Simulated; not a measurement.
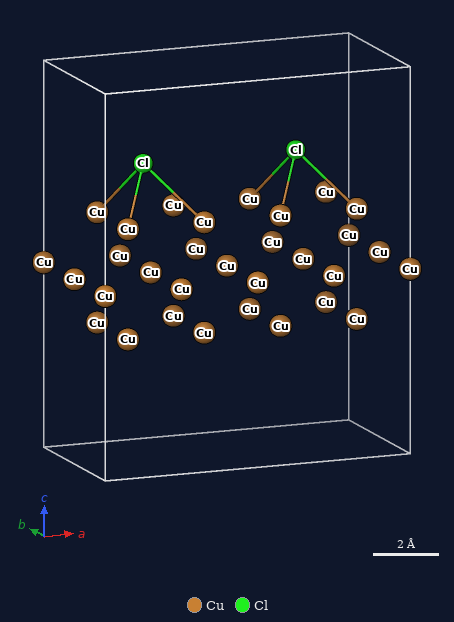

Fig. 1: The input geometry (ball-and-stick view of the 2 × 1 repeat of the cell, with the vacuum cut short, seen slightly off an axis). An atom can appear more than once, as a periodic image.

Cu₁₂Cl: geometry relaxation (part 1 of 2)

- system: Cu₁₂Cl (slab, 13 atoms in the cell)
- method: DFT PBE, scalar-relativistic, plane waves, PAW, PAW set soft_1, no spin polarisation

The structure derives from an entry of the Crystallography Open Database. The input holds or restrains some coordinates.

What the program printed:
```
Engine: dft, aarch64-unknown-linux-gnu
Pseudopotentials: kind: paw
Pseudopotential: Cu, paw, valence charge 19, recommended cutoff 420 eV (normal), [file]
Pseudopotential: Cl, paw, valence charge 7, recommended cutoff 420 eV (normal), [file]
Functional definition: PBE
  parameter kappa = 0.804
  parameter beta = 0.06672455060314922
  exchange = pbe_x(kappa = kappa, mu = beta*pi^2/3)
  correlation = pbe_c(beta = beta)
Crystal: 13 atoms, lattice volume = 501.138 Å³
Basis set: ecut = 420 eV, 9751 PW (Γ), exchange–correlation on 72×72×256 points (8 copies of the dense FFT grid, shifted against one another)
Bands: 141, of which v1, the nominal top of the filled ones, is band 118 counted from 1 (117 counted from 0)
Symmetry: 2 space group operations
Space group: Cm (ITA 8), of the structure as read, at distance tolerance 7.9e-5 Å
k-points: 9 of 25 (time reversal used)
Non-local potential: Cu, projectors of the file, l = 0: 3, l = 1: 2, l = 2: 3, l = 3: 1
Non-local potential: Cl, projectors of the file, l = 0: 2, l = 1: 2, l = 2: 1
PAW form: soft (Blöchl's): semilocal exchange-correlation on the pseudo side does not see the compensation charge
PAW one-centre angular grid: Cu, 590 points (default); XC on 64 Gauss nodes
PAW one-centre angular grid: Cl, 110 points (default); XC on 64 Gauss nodes
Initial density: superposition of atomic densities (neutral atoms: chi_scale 0, normalization atom)
Initial wavefunctions: pseudopotential atomic-orbital guess
Functional: x = pbe(κ = 0.804, μ = 0.2195149727645171), c = pbe(β = 0.06672455060314922)
SCF iter   1: F=—  HF=-80587.894475 eV  |F-HF|=—  |Δ(HF+E_count)|=         —  Δρ=1.28e-1  dr2=5.17e1  ethr=3.10e-3  p=0.000 e·Å  D=2.39e-6 V/Å  ΔV_dip=-0.00 eV  dr2_dipole=1.09e-1  V_vac-E_F(+/−)=4.44/4.44 eV  ⟨swp⟩=9.9  Hψ=5917  notcnv=0  defer=34
efield: sawtooth ramp at fractional position 0.8316 (placed from the atoms, in the widest stretch of the axis that holds none; the zero of the levels goes with the place), width 0.0400; the density the first Hamiltonian is built on has a dipole p = 0.000 e·Å; the dipole correction subtracts the counter field D = 2.39e-6 V/Å, which shifts the + side's vacuum level by -0.00 eV against the − side's; the planar-averaged density in the ramp window peaks in size at 5.2e-5 e/Å³
preconditioner: auto → LDOS  [insulator: Δε(μ)=0.106 eV  Ē_g=7.226 eV  σ=0.100 eV  W_gap=0.54  n_scr=110 (ndim 8)  ℏωp=19.6 eV  f_vac=0.618  D(μ)=3.26/eV (n_scr^D=6)  ε∞_Penn≈8.3  β→1.0]
SCF iter   2: F=—  HF=-80646.580947 eV  |F-HF|=—  |Δ(HF+E_count)|=    5.87e1  Δρ=2.67e-1  dr2=1.98e2  ethr=3.10e-3  p=-0.042 e·Å  D=-1.53e-2 V/Å  ΔV_dip=0.29 eV  dr2_dipole=2.64e-2  V_vac-E_F(+/−)=4.11/3.82 eV  ⟨swp⟩=4.0  Hψ=3721  notcnv=0  defer=150  recentre
SCF iter   3: F=—  HF=-80579.202203 eV  |F-HF|=—  |Δ(HF+E_count)|=    6.74e1  Δρ=3.25e-2  dr2=3.43e0  ethr=3.10e-3  p=-0.103 e·Å  D=-3.72e-2 V/Å  ΔV_dip=0.71 eV  dr2_dipole=4.44e-4  V_vac-E_F(+/−)=5.52/4.81 eV  ⟨swp⟩=4.0  Hψ=3589  notcnv=0  defer=146
SCF iter   4: F=—  HF=-80578.550532 eV  |F-HF|=—  |Δ(HF+E_count)|=   6.52e-1  Δρ=7.78e-3  dr2=2.06e-1  ethr=1.46e-3  p=-0.113 e·Å  D=-4.07e-2 V/Å  ΔV_dip=0.77 eV  dr2_dipole=5.53e-3  V_vac-E_F(+/−)=5.56/4.78 eV  ⟨swp⟩=2.1  Hψ=2088  notcnv=0  defer=149
SCF iter   5: F=—  HF=-80578.532960 eV  |F-HF|=—  |Δ(HF+E_count)|=   1.76e-2  Δρ=3.60e-3  dr2=5.09e-2  ethr=8.76e-5  p=-0.117 e·Å  D=-4.23e-2 V/Å  ΔV_dip=0.81 eV  dr2_dipole=1.32e-3  V_vac-E_F(+/−)=5.55/4.75 eV  ⟨swp⟩=2.0  Hψ=2337  notcnv=0  defer=149
SCF iter   6: F=—  HF=-80578.534247 eV  |F-HF|=—  |Δ(HF+E_count)|=   1.29e-3  Δρ=2.49e-3  dr2=2.52e-2  ethr=2.17e-5  p=-0.117 e·Å  D=-4.22e-2 V/Å  ΔV_dip=0.80 eV  dr2_dipole=3.73e-4  V_vac-E_F(+/−)=5.52/4.72 eV  ⟨swp⟩=2.0  Hψ=1939  notcnv=0  defer=149
SCF iter   7: F=—  HF=-80578.533285 eV  |F-HF|=—  |Δ(HF+E_count)|=   9.62e-4  Δρ=6.64e-4  dr2=2.06e-3  ethr=1.07e-5  p=-0.117 e·Å  D=-4.24e-2 V/Å  ΔV_dip=0.81 eV  dr2_dipole=2.60e-7  V_vac-E_F(+/−)=5.49/4.68 eV  ⟨swp⟩=2.0  Hψ=1684  notcnv=0  defer=149
SCF iter   8: F=—  HF=-80578.533897 eV  |F-HF|=—  |Δ(HF+E_count)|=   6.12e-4  Δρ=4.00e-4  dr2=6.27e-4  ethr=8.75e-7  p=-0.118 e·Å  D=-4.27e-2 V/Å  ΔV_dip=0.81 eV  dr2_dipole=6.68e-6  V_vac-E_F(+/−)=5.48/4.67 eV  ⟨swp⟩=2.0  Hψ=1749  notcnv=0  defer=149
SCF iter   9: F=—  HF=-80578.534071 eV  |F-HF|=—  |Δ(HF+E_count)|=   1.74e-4  Δρ=1.72e-4  dr2=1.54e-4  ethr=2.67e-7  p=-0.119 e·Å  D=-4.31e-2 V/Å  ΔV_dip=0.82 eV  dr2_dipole=9.97e-6  V_vac-E_F(+/−)=5.48/4.66 eV  ⟨swp⟩=2.0  Hψ=1679  notcnv=0  defer=149
SCF iter  10: F=—  HF=-80578.534128 eV  |F-HF|=—  |Δ(HF+E_count)|=   5.70e-5  Δρ=1.10e-4  dr2=5.72e-5  ethr=6.55e-8  p=-0.120 e·Å  D=-4.34e-2 V/Å  ΔV_dip=0.83 eV  dr2_dipole=1.20e-6  V_vac-E_F(+/−)=5.48/4.65 eV  ⟨swp⟩=2.0  Hψ=1732  notcnv=0  defer=149
SCF iter  11: F=-80578.534150 eV  HF=-80578.534149 eV  |F-HF|=5.18e-7  |Δ(HF+E_count)|=   2.17e-5  Δρ=5.07e-5  dr2=1.22e-5  ethr=6.65e-9  p=-0.121 e·Å  D=-4.36e-2 V/Å  ΔV_dip=0.83 eV  dr2_dipole=1.76e-7  V_vac-E_F(+/−)=5.48/4.65 eV  ⟨swp⟩=24.2  Hψ=13880  notcnv=0
WARN: efield: at this solve's end the planar-averaged density reaches 5.27e-5 e/Å³ inside the ramp window [0.7790, 0.9241] (bound 1e-5 e/Å³), and -4.98e-5 e/Å³ on another of its planes; by the running means of the window's planes the mean density over a ramp is at most 1.14e-5 e/Å³, which is held to the bound (the quickstart, § The vacuum guard, A window that rings); the window's nearer edge stands 5.44 Å from this solve's nearest atom along the axis. Its work functions, free energy, forces, stress, dipole, levels and responses can be off, and this figure does not tell by how much. A short vacuum, a low `basis.ecutwfc` or `basis.ecutrho_ratio` and negative occupations (`scf.occupations.method`) can put density there. See the manual's quickstart, § The vacuum guard
SCF 1 converged in 11 iterations: F = -80578.534150 eV  dr2 = 1.22e-5
  greatest PAW one-centre occupation: 1.000 electrons in one spin orbital (limit 2), on the Cu atom at site 10 (counted from 0), in its partial waves of l = 0
relax step   1: F+E_penalty+E_count = -80578.53414992 eV  Δ(F+E_penalty+E_count) = +0.000e0 eV  max|allowed force component| = 1.758e-1 eV/Å  Δτ_max = 0.0000 Å  (11 SCF iters, dr2 threshold 1.56e-5 eV, accepted)
Initial density: handed on by an earlier stage of this run
Initial wavefunctions: those handed on with the density
iter 1 solved again at ethr=3.09e-7 eV; its pass at ethr=3.10e-3 eV (dr2=7.27e-4 eV) is discarded
SCF iter   1: F=—  HF=-80578.535692 eV  |F-HF|=—  |Δ(HF+E_count)|=         —  Δρ=2.18e-4  dr2=7.32e-4  ethr=3.09e-7  p=-0.121 e·Å  D=-4.36e-2 V/Å  ΔV_dip=0.83 eV  dr2_dipole=3.03e-4  V_vac-E_F(+/−)=5.48/4.65 eV  ⟨swp⟩=2.0  Hψ=3616  notcnv=0  defer=90
efield: sawtooth ramp at fractional position 0.8316 (handed on by an earlier solve), width 0.0400; the density the first Hamiltonian is built on has a dipole p = -0.121 e·Å; the dipole correction subtracts the counter field D = -4.36e-2 V/Å, which shifts the + side's vacuum level by +0.83 eV against the − side's; the planar-averaged density in the ramp window peaks in size at 5.3e-5 e/Å³
preconditioner: auto → LDOS  [metal: Δε(μ)=0.042 eV  Ē_g=7.975 eV  σ=0.100 eV  W_gap=0.23  n_scr=110 (ndim 8)  ℏωp=19.6 eV  f_vac=0.621  D(μ)=6.96/eV (n_scr^D=36)  β→1.0]
SCF iter   2: F=—  HF=-80578.535746 eV  |F-HF|=—  |Δ(HF+E_count)|=   5.33e-5  Δρ=2.04e-4  dr2=1.77e-4  ethr=3.09e-7  p=-0.125 e·Å  D=-4.51e-2 V/Å  ΔV_dip=0.86 eV  dr2_dipole=6.96e-6  V_vac-E_F(+/−)=5.50/4.65 eV  ⟨swp⟩=2.0  Hψ=1744  notcnv=0  defer=90
SCF iter   3: F=—  HF=-80578.535734 eV  |F-HF|=—  |Δ(HF+E_count)|=   1.19e-5  Δρ=2.18e-4  dr2=1.75e-4  ethr=7.52e-8  p=-0.125 e·Å  D=-4.50e-2 V/Å  ΔV_dip=0.86 eV  dr2_dipole=2.13e-5  V_vac-E_F(+/−)=5.50/4.65 eV  ⟨swp⟩=2.9  Hψ=2178  notcnv=0  defer=90
SCF iter   4: F=—  HF=-80578.535708 eV  |F-HF|=—  |Δ(HF+E_count)|=   2.59e-5  Δρ=4.81e-5  dr2=1.30e-5  ethr=7.46e-8  p=-0.125 e·Å  D=-4.51e-2 V/Å  ΔV_dip=0.86 eV  dr2_dipole=2.64e-6  V_vac-E_F(+/−)=5.50/4.64 eV  ⟨swp⟩=2.0  Hψ=1706  notcnv=0  defer=90
SCF iter   5: F=-80578.535707 eV  HF=-80578.535706 eV  |F-HF|=6.69e-7  |Δ(HF+E_count)|=   1.53e-6  Δρ=1.97e-5  dr2=1.38e-6  ethr=8.22e-10  p=-0.125 e·Å  D=-4.53e-2 V/Å  ΔV_dip=0.86 eV  dr2_dipole=2.41e-7  V_vac-E_F(+/−)=5.50/4.64 eV  ⟨swp⟩=16.9  Hψ=12012  notcnv=0
WARN: efield: at this solve's end the planar-averaged density reaches 5.27e-5 e/Å³ inside the ramp window [0.7790, 0.9241] (bound 1e-5 e/Å³), and -4.98e-5 e/Å³ on another of its planes; by the running means of the window's planes the mean density over a ramp is at most 1.14e-5 e/Å³, which is held to the bound (the quickstart, § The vacuum guard, A window that rings); the window's nearer edge stands 5.43 Å from this solve's nearest atom along the axis. Its work functions, free energy, forces, stress, dipole, levels and responses can be off, and this figure does not tell by how much. A short vacuum, a low `basis.ecutwfc` or `basis.ecutrho_ratio` and negative occupations (`scf.occupations.method`) can put density there. See the manual's quickstart, § The vacuum guard
SCF 2 converged in 5 iterations: F = -80578.535707 eV  dr2 = 1.38e-6
relax step   2: F+E_penalty+E_count = -80578.53570689 eV  Δ(F+E_penalty+E_count) = -1.557e-3 eV  max|allowed force component| = 9.708e-2 eV/Å  Δτ_max = 0.0114 Å  (5 SCF iters, dr2 threshold 1.93e-6 eV, accepted)
SCF iter   1: F=—  HF=-80578.536573 eV  |F-HF|=—  |Δ(HF+E_count)|=         —  Δρ=2.52e-4  dr2=1.19e-3  ethr=4.85e-6  p=-0.125 e·Å  D=-4.53e-2 V/Å  ΔV_dip=0.86 eV  dr2_dipole=4.73e-4  V_vac-E_F(+/−)=5.51/4.65 eV  ⟨swp⟩=2.0  Hψ=2170  notcnv=0  defer=114
efield: sawtooth ramp at fractional position 0.8316 (handed on by an earlier solve), width 0.0400; the density the first Hamiltonian is built on has a dipole p = -0.125 e·Å; the dipole correction subtracts the counter field D = -4.53e-2 V/Å, which shifts the + side's vacuum level by +0.86 eV against the − side's; the planar-averaged density in the ramp window peaks in size at 5.3e-5 e/Å³
preconditioner: auto → LDOS  [metal: Δε(μ)=0.049 eV  Ē_g=7.974 eV  σ=0.100 eV  W_gap=0.26  n_scr=110 (ndim 8)  ℏωp=19.6 eV  f_vac=0.621  D(μ)=6.85/eV (n_scr^D=28)  β→1.0]
SCF iter   2: F=—  HF=-80578.536430 eV  |F-HF|=—  |Δ(HF+E_count)|=   1.43e-4  Δρ=2.02e-4  dr2=2.35e-4  ethr=5.07e-7  p=-0.130 e·Å  D=-4.70e-2 V/Å  ΔV_dip=0.90 eV  dr2_dipole=1.34e-5  V_vac-E_F(+/−)=5.54/4.64 eV  ⟨swp⟩=2.0  Hψ=2095  notcnv=0  defer=113
SCF iter   3: F=—  HF=-80578.536417 eV  |F-HF|=—  |Δ(HF+E_count)|=   1.33e-5  Δρ=2.33e-4  dr2=2.05e-4  ethr=1.00e-7  p=-0.130 e·Å  D=-4.69e-2 V/Å  ΔV_dip=0.89 eV  dr2_dipole=2.41e-5  V_vac-E_F(+/−)=5.53/4.64 eV  ⟨swp⟩=3.0  Hψ=2283  notcnv=0  defer=113
SCF iter   4: F=—  HF=-80578.536384 eV  |F-HF|=—  |Δ(HF+E_count)|=   3.25e-5  Δρ=1.11e-4  dr2=3.55e-5  ethr=8.74e-8  p=-0.131 e·Å  D=-4.71e-2 V/Å  ΔV_dip=0.90 eV  dr2_dipole=1.06e-6  V_vac-E_F(+/−)=5.54/4.64 eV  ⟨swp⟩=2.0  Hψ=2144  notcnv=0  defer=113
SCF iter   5: F=—  HF=-80578.536392 eV  |F-HF|=—  |Δ(HF+E_count)|=   7.26e-6  Δρ=2.27e-5  dr2=1.46e-6  ethr=1.51e-8  p=-0.131 e·Å  D=-4.72e-2 V/Å  ΔV_dip=0.90 eV  dr2_dipole=8.79e-8  V_vac-E_F(+/−)=5.54/4.64 eV  ⟨swp⟩=2.6  Hψ=1754  notcnv=0  defer=113
SCF iter   6: F=—  HF=-80578.536393 eV  |F-HF|=—  |Δ(HF+E_count)|=   1.89e-6  Δρ=1.37e-5  dr2=6.18e-7  ethr=6.23e-10  p=-0.131 e·Å  D=-4.73e-2 V/Å  ΔV_dip=0.90 eV  dr2_dipole=2.22e-8  V_vac-E_F(+/−)=5.54/4.64 eV  ⟨swp⟩=3.0  Hψ=2469  notcnv=0  defer=113
SCF iter   7: F=—  HF=-80578.536394 eV  |F-HF|=—  |Δ(HF+E_count)|=   4.01e-7  Δρ=6.70e-6  dr2=1.60e-7  ethr=2.63e-10  p=-0.131 e·Å  D=-4.73e-2 V/Å  ΔV_dip=0.90 eV  dr2_dipole=3.69e-9  V_vac-E_F(+/−)=5.54/4.64 eV  ⟨swp⟩=2.0  Hψ=1689  notcnv=0  defer=113
SCF iter   8: F=-80578.536394 eV  HF=-80578.536394 eV  |F-HF|=7.28e-8  |Δ(HF+E_count)|=   1.80e-7  Δρ=3.66e-6  dr2=5.23e-8  ethr=4.26e-11  p=-0.131 e·Å  D=-4.73e-2 V/Å  ΔV_dip=0.90 eV  dr2_dipole=5.53e-10  V_vac-E_F(+/−)=5.54/4.64 eV  ⟨swp⟩=16.3  Hψ=9523  notcnv=0
WARN: efield: at this solve's end the planar-averaged density reaches 5.26e-5 e/Å³ inside the ramp window [0.7790, 0.9241] (bound 1e-5 e/Å³), and -4.97e-5 e/Å³ on another of its planes; by the running means of the window's planes the mean density over a ramp is at most 1.14e-5 e/Å³, which is held to the bound (the quickstart, § The vacuum guard, A window that rings); the window's nearer edge stands 5.42 Å from this solve's nearest atom along the axis. Its work functions, free energy, forces, stress, dipole, levels and responses can be off, and this figure does not tell by how much. A short vacuum, a low `basis.ecutwfc` or `basis.ecutrho_ratio` and negative occupations (`scf.occupations.method`) can put density there. See the manual's quickstart, § The vacuum guard
SCF 3 converged in 8 iterations: F = -80578.536394 eV  dr2 = 5.23e-8
relax step   3: F+E_penalty+E_count = -80578.53639410 eV  Δ(F+E_penalty+E_count) = -6.872e-4 eV  max|allowed force component| = 6.752e-4 eV/Å  Δτ_max = 0.0142 Å  (8 SCF iters, accepted)
```

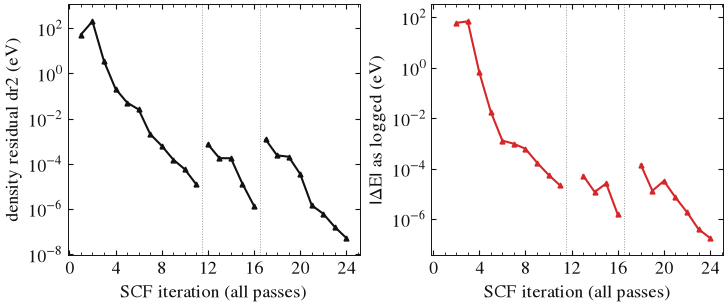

Fig. 2: Convergence of the self-consistent field: density residual dr2 and size of the energy change against the SCF iteration. The dotted lines part the SCF passes of the relaxation: geometry steps, rejected trials and re-solves on a re-selected basis. The passes take 11, 5 and 8 iterations.

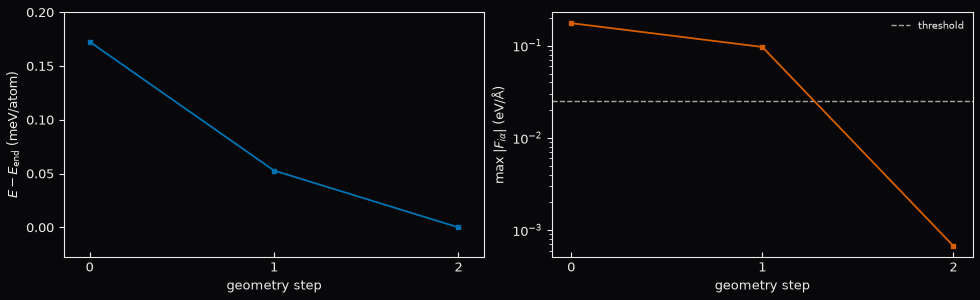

Fig. 3: Progress of the restrained relaxation, step by step (the first geometry is step 0 here and step 1 in the log).

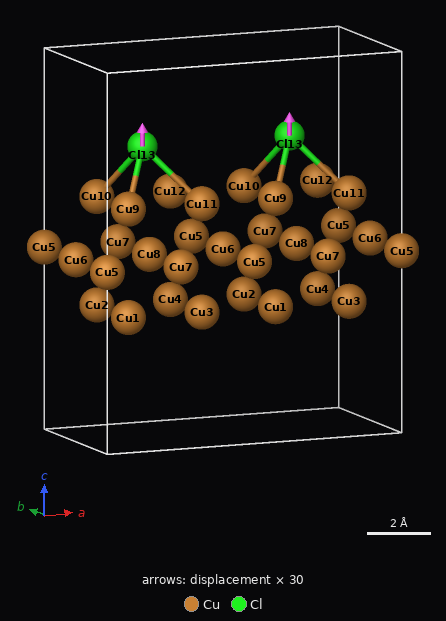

Fig. 4: The starting structure with the displacements as pink arrows, magnified 30 times (ball-and-stick view of the 2 × 1 repeat of the cell, with the vacuum cut short, seen slightly off an axis). Over 2 geometry steps the energy falls by 0.2 meV per atom. Largest force component left free by the constraints: 0.18 eV/Å at the start, 0.00068 eV/Å at the end. The largest move is that of Cl13, 0.026 Å. Cu stays in place. The cell stays as it was. Distances before and after: Cu9–Cl13 2.212 → 2.233 Å, Cu10–Cl13 2.662 → 2.680 Å. (Atoms are counted from 1 in the order of the input.)

```
WARN: The output density's exchange-correlation potential varies sharply where the density is thin. Do not read a vacuum level from v_tot or v_xc, or from such a field of the output density. On a cell that repeats whose density bears no net charge and no dipole along the vacuum's axis use v_es (v_loc + v_h of the components); under efield.dipole_correction with no amplitude use v_es + v_field, which holds any external_charges[].barrier, or the levels of the report's work_function block, which leave it out; under a non-zero efield.amplitude the vacuum is tilted and has no level; on a cell that repeats and bears such a dipole with no correction it is tilted too, and efield.dipole_correction with no amplitude gives each side of its ramp a level where efield: is served; in a cell that repeats whose density bears a net charge (total_charge, or a fill off its count) it is curved and has none; of a slab under crystal.periodic whose density bears no net charge use v_es, which has a level on each side, short of where the two are joined; of another it falls or rises all the way out and has none; of a slab beside external_charges read slab_vacuum_level instead, which it has where they leave it neutral. The grid or the basis barely resolves most such structure, and the values can differ between equally converged runs; as a rule a tighter scf.convergence.dr2_threshold does not remove it. Where the density itself ripples (under the LDA too) a higher basis.ecutwfc lessens it. The files hold the spikes' plane waves up to the density's cutoff. Files: v_tot_of_output_density and the like, and their columns of v_z.tsv (output.write_potential); v_xc_of_output_density and the like, and their columns of v_comp_z.tsv (output.write_potential_components). Measured: with its Gaussian average of σ = 0.25 Å subtracted twice, the exchange-correlation potential is over 0.1 eV at 159 of the grid points where the equally averaged density (valence and model cores) is under 1e-3 e/Å³, and 0.372 eV at the most among them, at an averaged density of 9.2e-4 e/Å³. The input density's (outcome.potential() and, of a run that writes arrays, v_tot and v_xc) is over 0.1 eV, so measured, at 328 points of its own thin density, 0.371 eV at the most. See output.write_potential in the manual, Limitations
SCF converged after 8 iterations
Free energy (F): -80578.536394 eV
Harris-Foulkes:  -80578.536394 eV  (|F-HF|=7.28e-8)
Internal energy: -80578.501879 eV  (E = F + TS)
E sigma→0 (E₀):  -80578.519136 eV
Entropy (-TS):   -0.034515 eV (-2.655 meV/atom)
Fermi energy:    1.411469 eV
Dipole field:    D = -0.047315 V/Å  (p = -0.131038 e·Å, saw-weighted, corrected)
Work function:   Φ+ = 5.5393 eV   Φ− = 4.6390 eV
Levels:          The Fermi level and band energies are counted from a zero that moves with the ramp; work functions are not
Vacuum region:   at the solve's end the planar-averaged density reaches 5.26e-5 e/Å³ inside the ramp window [0.7790, 0.9241] (bound 1e-5 e/Å³), and -4.97e-5 e/Å³ on another of its planes; by the running means of the window's planes the mean density over a ramp is at most 1.14e-5 e/Å³, which is held to the bound (the quickstart, § The vacuum guard, A window that rings)
--- Per-component energies (eV) ---
  E_band       = -7766.186907
  E_kinetic    = 3284.361681
  E_local      = -363368.832422  (includes V_loc(G=0)·N_el)
  E_nonlocal   = 10749.585416
  E_hartree    = 175851.238300
  E_xc         = -923.400527
  E_vxc        = -1169.068139  (∫ρ·V_xc dr)
  E_paw        = -22469.313503  (= ΣΔE_a)
  E_vpaw       = -8955.686531  (= ΣTr[D̂ρ^β])
  E_aug_tail   = 0.011791  (compensation charges beyond the density's cutoff)
  E_efield     = 0.003100  (sawtooth field / dipole correction)
  E_vefield    = -9.083185  (∫n·V_field dr)
  E_ewald      = 116297.844285
  E_smearing   = -0.034515  (= −TS)
  E_closure    = 0.000000  (closes the sum)
  Σ components = -80578.536394   (vs F -80578.536394, Δ=0.00e0)
--- Forces (eV/Å), atoms counted from 1 ---
  atom   1  Cu     0.03365002     0.03365002    -0.03039052
  atom   2  Cu     0.02563973    -0.03437859    -0.04616402
  atom   3  Cu    -0.03437859     0.02563973    -0.04616402
  atom   4  Cu    -0.02610151    -0.02610151    -0.06580668
  atom   5  Cu     0.08174391     0.08174391     0.20696417
  atom   6  Cu    -0.05263628    -0.06262443    -0.07235950
  atom   7  Cu    -0.06262443    -0.05263628    -0.07235950
  atom   8  Cu     0.04845787     0.04845787    -0.28514700
  atom   9  Cu    -0.30533199    -0.30533199     0.06519414
  atom  10  Cu    -0.04226522    -0.01449591     0.21383732
  atom  11  Cu    -0.01449591    -0.04226522     0.21383732
  atom  12  Cu     0.08758071     0.08758071    -0.08214996
  atom  13  Cl     0.26076377     0.26076377     0.00067515
  max |Σ_I F_I| component: 3.31e-5 eV/Å
--- Band table (eV; the first three rows and the last of 9) ---
```

Cost: the PBE relaxation behind this (13 atoms in its input) took 71 s (wall time) on 8 threads of Arm Neoverse N1, with a peak memory of 2.7 GiB. Launch command: `dft run input.yaml --threads 8 --pin off --max-ram 22528MiB --backend cpu --events-out ev --progress --plain --runs-dir out`. The host was shared with other jobs. The program was a development build.
